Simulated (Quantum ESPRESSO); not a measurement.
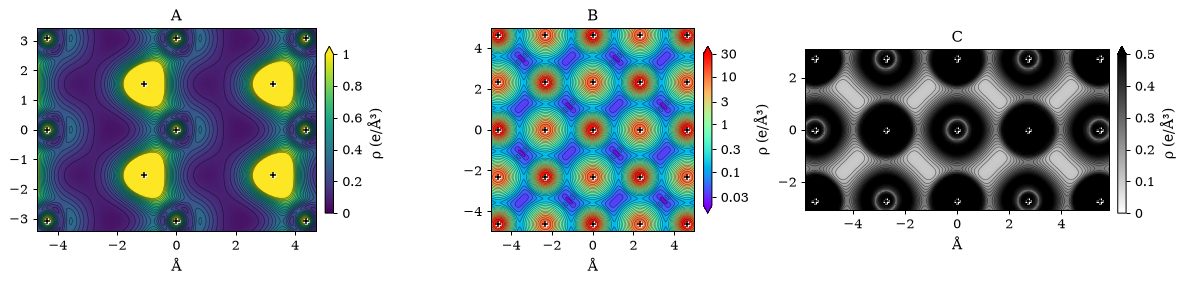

The valence electron density of 3 systems, each on a plane through atoms (crosses mark nuclei in the plane).

Theory: Quantum ESPRESSO, Kohn-Sham DFT of a periodic cell, PBE, SSSP 1.3 efficiency PBE.

System 1: NaF, the (010) plane of the conventional cell. Space group Fm-3m; computed pressure about 2 GPa in this cell.

```yaml
crystal:
  lattice:
    - [4.64000, 0.00000, 0.00000]
    - [0.00000, 4.64000, 0.00000]
    - [0.00000, 0.00000, 4.64000]
  atoms:
    - { symbol: Na, position: [0.00000, 0.00000, 0.00000] }
    - { symbol: Na, position: [0.50000, 0.50000, 0.00000] }
    - { symbol: Na, position: [0.50000, 0.00000, 0.50000] }
    - { symbol: Na, position: [0.00000, 0.50000, 0.50000] }
    - { symbol: F, position: [0.50000, 0.00000, 0.00000] }
    - { symbol: F, position: [0.00000, 0.50000, 0.00000] }
    - { symbol: F, position: [0.00000, 0.00000, 0.50000] }
    - { symbol: F, position: [0.50000, 0.50000, 0.50000] }
```

System 2: ScAs, the (001) plane of the conventional cell. Space group Fm-3m.

```cif
data_structure
_symmetry_space_group_name_H-M 'P 1'
_symmetry_Int_Tables_number 1
_cell_length_a 5.4640
_cell_length_b 5.4640
_cell_length_c 5.4640
_cell_angle_alpha 90.000
_cell_angle_beta 90.000
_cell_angle_gamma 90.000
_cell_volume 163.13
loop_
_atom_site_label
_atom_site_type_symbol
_atom_site_fract_x
_atom_site_fract_y
_atom_site_fract_z
_atom_site_occupancy
As1 As 0.50000 0.00000 0.00000 1
As2 As 0.00000 0.50000 0.00000 1
As3 As 0.00000 0.00000 0.50000 1
As4 As 0.50000 0.50000 0.50000 1
Sc1 Sc 0.00000 0.00000 0.00000 1
Sc2 Sc 0.50000 0.50000 0.00000 1
Sc3 Sc 0.50000 0.00000 0.50000 1
Sc4 Sc 0.00000 0.50000 0.50000 1
```

System 3: SiC, the (110) plane of the conventional cell. Space group F-43m; computed pressure about 3 GPa in this cell.

```xyz
8
Lattice="4.3580 0.0000 0.0000 0.0000 0.0000 -4.3580 0.0000 4.3580 0.0000" Properties=species:S:1:pos:R:3 pbc="T T T"
Si    2.1790    0.0000   -2.1790
Si    0.0000    2.1790   -2.1790
Si    0.0000    0.0000    0.0000
Si    2.1790    2.1790    0.0000
C     3.2685    1.0895   -3.2685
C     1.0895    3.2685   -3.2685
C     1.0895    1.0895   -1.0895
C     3.2685    3.2685   -1.0895
```

Q: Match each panel to its system.

A: Panel A is system 3, SiC: the plane holds Si and C. Si–C (1.89 Å): the density is about 0.89 e/Å³ at the midpoint. Panel B is system 1, NaF: the plane holds Na and F. Na–F (2.32 Å): ρ is about 0.15 e/Å³ halfway. Panel C is system 2, ScAs: the plane holds As and Sc. Sc–As (2.73 Å): ρ is about 0.28 e/Å³ halfway.

Run times: 3 timed runs behind this (PBE single point; inputs of 2 atoms) needed 11 to 14 s of wall time each, on one thread of Intel Xeon 6975P-C (Granite Rapids) or Intel Xeon Platinum 8488C (Sapphire Rapids). The hosts were shared, so the times are rough. Quantum ESPRESSO was version 7.5.
